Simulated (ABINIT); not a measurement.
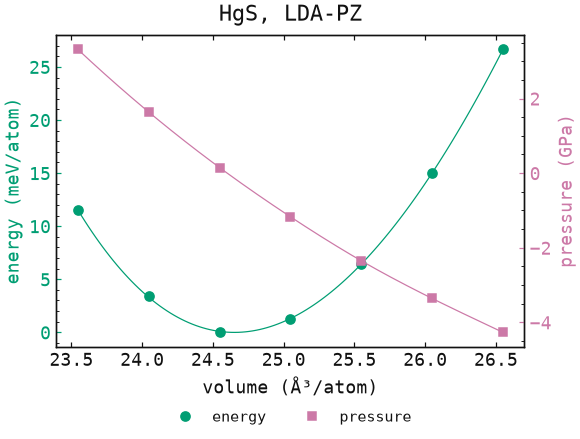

Computed with ABINIT 10.8.3: plane-wave DFT, no spin polarisation; energies at scaled volumes of the given cell, shape and fractions fixed, counted from the fit's minimum, third-order Birch-Murnaghan fit. Level: LDA-PZ.

```csv
setting,value
k mesh,8×8×8
occupations,Fermi–Dirac
smearing width,0.05 eV
potentials,JTH PAW LDA v2.0
wave cutoff,544.2 eV
program settings,ecut fine grid 1088.46 eV
```

Cell as given: a = 4.138 Å, b = 4.138 Å, c = 4.138 Å, α = 60.00°, β = 60.00°, γ = 60.00°; 2 atoms.

Caption: Energy and pressure against volume for HgS, space group F-43m (No. 216).

A third-order Birch–Murnaghan fit gives V0 = 24.65 Å³/atom, B0 = 67.9 GPa and B′ = 5.1. The energy is 11.53 meV/atom at volume 23.54 Å³/atom and 26.64 meV/atom at 26.55 Å³/atom; the lowest computed point is at volume 24.55 Å³/atom (0.04 meV/atom). The pressure falls from 3.32 GPa at volume 23.54 Å³/atom to −4.27 GPa at 26.55 Å³/atom, and changes sign near 24.60 Å³/atom.

Note: pressures at fixed basis lie under the slope of the energies; spin-orbit coupling left out, heavy elements.

Cost: the LDA-PZ equation of state behind this (2 atoms in its input) needed 2.8 min on one thread of Arm Neoverse V1. Launch command: `abinit run.abi > log 2>&1`. The host was shared with other jobs.
